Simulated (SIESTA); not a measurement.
# A series of single points on ZnAu

System: ZnAu (2 atoms in the cell).
Method: Kohn-Sham DFT of a periodic cell, PBE, PseudoDojo 0.4 standard, converted to PSML, no spin polarisation (SIESTA 5.4.2).

The 7 runs differ only in the geometry, by an even scaling of the cell at fixed fractional positions. The structure derives from an entry of the Crystallography Open Database.

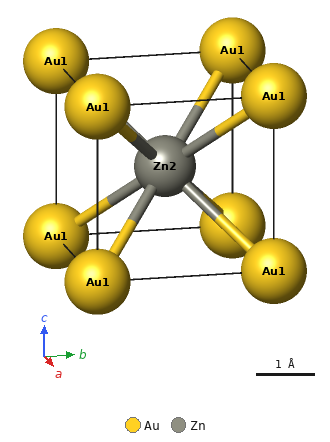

Figure 1. The structure of run 4 (ball-and-stick view of the cell of the calculation, seen slightly off an axis; atoms are numbered from 1 in the order of the input).

## Input of run 4
```
SystemName                      ZnAu
SystemLabel                     ZnAu
NumberOfSpecies                 2
NumberOfAtoms                   2
%block ChemicalSpeciesLabel
  1  79 Au
  2  30 Zn
%endblock ChemicalSpeciesLabel
%include structure.fdf

%block kgrid.MonkhorstPack
    8   0   0  0.0
    0   8   0  0.0
    0   0   8  0.0
%endblock kgrid.MonkhorstPack
XC.Functional                   GGA
XC.Authors                      PBE
PAO.BasisSize                   DZP
PAO.EnergyShift                 0.002 Ry
Mesh.Cutoff                     800 Ry
OccupationFunction              FD
ElectronicTemperature           0.05 eV
MaxSCFIterations                120
SCF.MustConverge                false
SCF.Mixer.Method                Pulay
SCF.Mixer.Weight                0.25
SCF.Mixer.History               8
SCF.DM.Tolerance                5.0e-05
SCF.H.Tolerance                 1.0e-03 eV
WriteForces                     true
Charge.Mulliken                 end
Charge.Hirshfeld                end
Charge.Voronoi                  end
SaveRho                         true
SaveElectrostaticPotential      true
```

## File structure.fdf of run 4
```
LatticeConstant                 1.0 Ang
%block LatticeVectors
     3.1470000000     0.0000000000     0.0000000000
     0.0000000000     3.1470000000     0.0000000000
     0.0000000000     0.0000000000     3.1470000000
%endblock LatticeVectors
AtomicCoordinatesFormat         Fractional
%block AtomicCoordinatesAndAtomicSpecies
     0.0000000000     0.0000000000     0.0000000000  1  Au
     0.5000000000     0.5000000000     0.5000000000  2  Zn
%endblock AtomicCoordinatesAndAtomicSpecies
```

Command:
```bash
siesta < ZnAu.fdf > ZnAu.out 2>&1
```

Run 6 has the same physical settings and fractional positions; its lattice vectors (Å) are:
```
   3.188413    0.000000    0.000000
   0.000000    3.188413    0.000000
   0.000000    0.000000    3.188413
```

## Results, with one run withheld

```csv
run,volume per atom (Å³),"free energy per atom, from the lowest run given (meV)",pressure (GPa)
1,14.648,59.52,15.46
2,14.960,33.33,11.41
3,15.272,15.26,7.25
4,15.583,4.64,3.82
5,15.895,0.00,1.03
6,16.207,?,?
7,16.518,6.19,−4.05
```

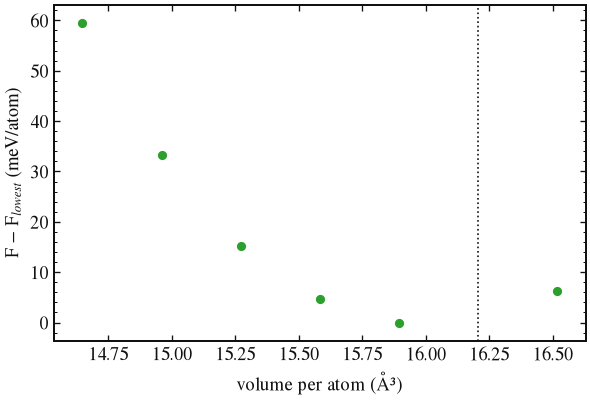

Figure 2. Free energy per atom of the runs given; the dotted line marks run 6.

What should run 6 give?

A cubic polynomial in V^(−2/3) (the Birch–Murnaghan form), fitted to the 6 runs given, misses them by at most 0.07 meV per atom. With x = V^(−2/3) − 0.16114 Å⁻², it reads F = 8.0663 + 4640 x + 6.6309e+05 x² + 5.05e+06 x³ (meV per atom). At run 6 it gives 0.80 meV per atom, and the run itself gives 0.63. The slope of the fit gives a pressure −dF/dV of −1.65 GPa there, and the run prints −1.59 GPa. The two needn't agree exactly: the fit is approximate, and the printed stress carries an error of its own. The fit has its minimum at 16.000 Å³ per atom, where V d²F/dV² gives 134 GPa: the bulk modulus at this level, since symmetry fixes the shape and the positions.

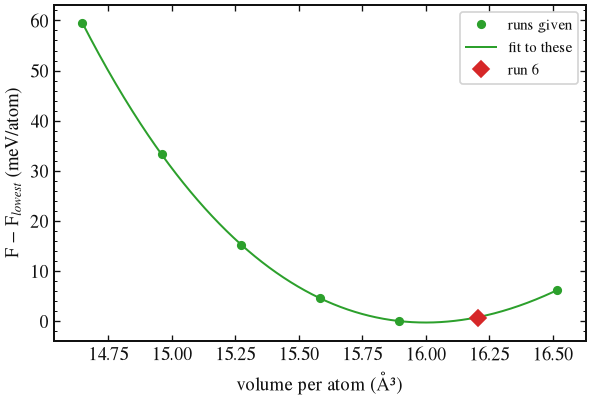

Figure 3. The fit and the withheld run.

## Some lines of the output (run 6)
```
[...]
outcell: Cell volume (Ang**3)        :     32.4133
stepf: Fermi-Dirac step function
siesta: Etot    =     -9714.663248
siesta: FreeEng =     -9714.670652
        iscf     Eharris(eV)        E_KS(eV)     FreeEng(eV)     dDmax    Ef(eV) dHmax(eV)
siesta: E_KS(eV) =            -9720.2577
siesta: E_KS - E_eggbox =     -9720.2577
siesta: Etot    =     -9720.257730
siesta: FreeEng =     -9720.259299
siesta:         Fermi =      -1.471504
siesta: Cell volume =         32.413324 Ang**3
    Orbital volume contribution        =           1.513034 eV
```

Notes: Points of doubt noted for this run: mulliken charges of long orbitals; valence orbitals made in semicore potential. Spin–orbit coupling is left out, which matters for Au. With a small basis of atomic orbitals these values can differ much from converged plane-wave results.

Cost: 7 timed runs behind this (PBE single point; inputs of 2 atoms) needed 33 to 37 s of wall time each (median 35 s), on one thread of Arm Neoverse V1. The hosts were shared with other jobs.
